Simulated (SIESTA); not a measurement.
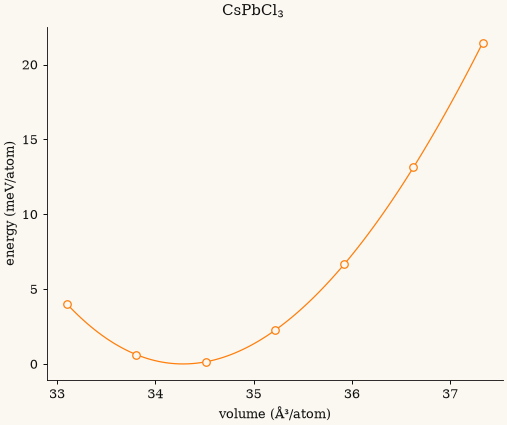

Plotted: energy against volume for CsPbCl₃, space group Pm-3m (No. 221).

Structure:
```yaml
crystal:
  lattice:
    - [5.60500, 0.00000, 0.00000]
    - [0.00000, 5.60500, 0.00000]
    - [0.00000, 0.00000, 5.60500]
  atoms:
    - { symbol: Pb, position: [0.50000, 0.50000, 0.50000] }
    - { symbol: Cs, position: [0.00000, 0.00000, 0.00000] }
    - { symbol: Cl, position: [0.50000, 0.00000, 0.50000] }
    - { symbol: Cl, position: [0.00000, 0.50000, 0.50000] }
    - { symbol: Cl, position: [0.50000, 0.50000, 0.00000] }
```

Computed with SIESTA 5.4.2: DFT in numerical atomic orbitals with pseudopotentials, no spin polarisation; energies at scaled volumes of the given cell, shape and fractions fixed, counted from the fit's minimum, third-order Birch-Murnaghan fit. Level: LDA.

k mesh 4×4×4; occupations Fermi–Dirac; smearing width 0.05 eV; potentials PseudoDojo 0.4 standard, converted to PSML, two zetas on semicore shells; program settings basis DZP, mesh cutoff 800 Ry.

From this curve and the settings, what does the calculation give for the pressure at the same points?

The pressure falls from 1.12 GPa at volume 33.10 Å³/atom to −2.09 GPa at 37.33 Å³/atom, and changes sign near 34.30 Å³/atom.

| volume (Å³/atom) | pressure (GPa) |
| --- | --- |
| 33.10 | 1.12 |
| 33.81 | 0.43 |
| 34.51 | −0.19 |
| 35.22 | −0.75 |
| 35.92 | −1.24 |
| 36.63 | −1.69 |
| 37.33 | −2.09 |

Caveats: mulliken charges mean little with such far-reaching orbitals; spin-orbit coupling left out, heavy elements.

Cost: the LDA equation of state behind this (5 atoms in its input) needed 7.1 min of wall time on one thread of Arm Neoverse V2. The host was shared, so the time is rough.
